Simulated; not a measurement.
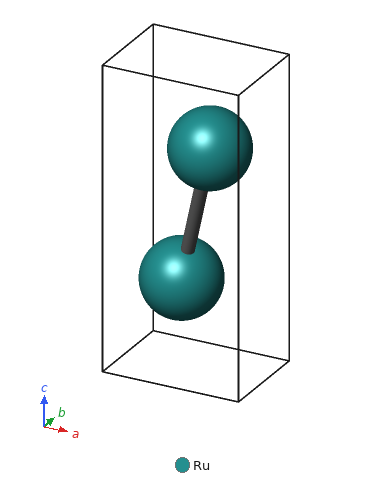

Figure: ball-and-stick view slightly off an axis. The parallelepiped is the conventional unit cell.

Ru, space group P6_3/mmc (No. 194), a = 2.69 Å, b = 2.69 Å, c = 4.38 Å, α = 90.00°, β = 90.00°, γ = 120.00°.

Computational set-up: DFT PBEsol, scalar-relativistic, plane waves, PAW, plane-wave cutoff 420 eV, k-mesh 24×24×14, Gaussian smearing of 0.15 eV, no spin polarisation.

Classify it as metallic or gapped, with the value.

No gap: in this calculation bands cross the Fermi level.

What is the pressure at this volume?

The computed pressure is -9.5 GPa (stretched: it would shrink). The stress isn't hydrostatic: its largest component is 19.1 GPa in size.

The model was built from a structure as deposited in the Crystallography Open Database. The cell was then strained or its atoms displaced on purpose. It went into a calculation with the program.

At this level of theory the run's own cell isn't at rest (stretched, at -10 GPa), so its distances can differ from those at equilibrium, the more so the softer the solid.

Run time: the PBEsol single point behind this (2 atoms in its input) took 13 s on one thread of Arm Neoverse V1, with a peak memory of 0.46 GiB. Launch command: `dft run input.yaml --threads 1 --pin off --max-ram 2560MiB --backend cpu --events-out ev --progress --plain --runs-dir out`. The host was shared, and the program was a development build.
